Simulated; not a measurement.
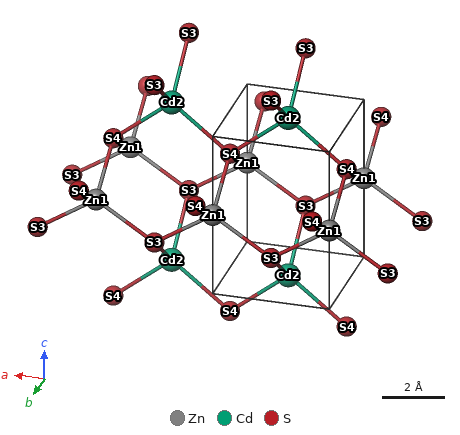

This is a symmetric starting cell of ZnCdS$_{2}$. A ball-and-stick model of the cell of the calculation, repeated 2 × 1 × 1 with one cell outlined, seen from a free direction.

These are results of an electronic-structure code, DFT PBEsol, scalar-relativistic, plane waves, PAW, not measurements. (plane-wave cutoff 420 eV; k-point mesh 8 × 8 × 6; occupations gaussian; smearing width 0.02 eV; no spin polarisation)

The variant: The cell is strained by +0.1 % along c and −5.9 % across it (volume −11.2 %) and the S atoms are displaced by 0.08 Å relative to the cell: S3 0.08 Å along −c. No relaxation follows. The starting cell wasn't computed here and needn't be at equilibrium, so the pressure needn't be due to the change alone.

Input file:
```yaml
crystal:
  lattice:
    - [3.7229058957, 0.0, 0.0]
    - [0.0, 3.7229058957, 0.0]
    - [0.0, 0.0, 5.7275239918]
  atoms:
    - { symbol: Zn, position: [0.0, 0.0, 0.5] }
    - { symbol: Cd, position: [0.5, 0.5, 0.0] }
    - { symbol: S, position: [0.5, 0.0, 0.2615842414] }
    - { symbol: S, position: [0.0, 0.5, 0.7384157586] }
basis:
  ecutwfc: 420
kpoints:
  mp_grid: { grid: [8, 8, 6] }
hamiltonian:
  xc: pbesol
scf:
  occupations: { method: gaussian, width: 0.02 }
output:
  forces: true
  stress: true
  eigenvalues: true
```

Question: Predict the response.

Answer: Near-neighbour distances before and after: Cd–S 2.531 → 2.389 Å, S–Zn 2.355 → 2.309 Å. The space group stays P-4m2 (No. 115). The pressure is 8.4 GPa (not all of it need come from the change, since the unchanged cell can be under pressure at this level too). The principal stresses (compression positive) are 7.4 GPa along c and 8.9 GPa across it. The largest forces, 1.2 eV/Å, act on S3 and S4; on S3 it points along +c. The forces point straight back along the displacements (cosine −1.00).

The changed structure in the same view:

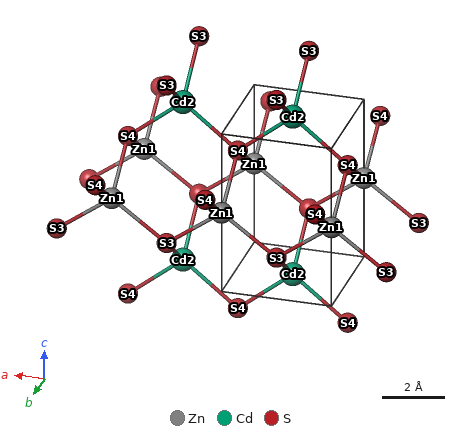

Cost: the PBEsol single point behind this (4 atoms in its input) took 9.3 s on one thread (processor not recorded). The program was a development build.
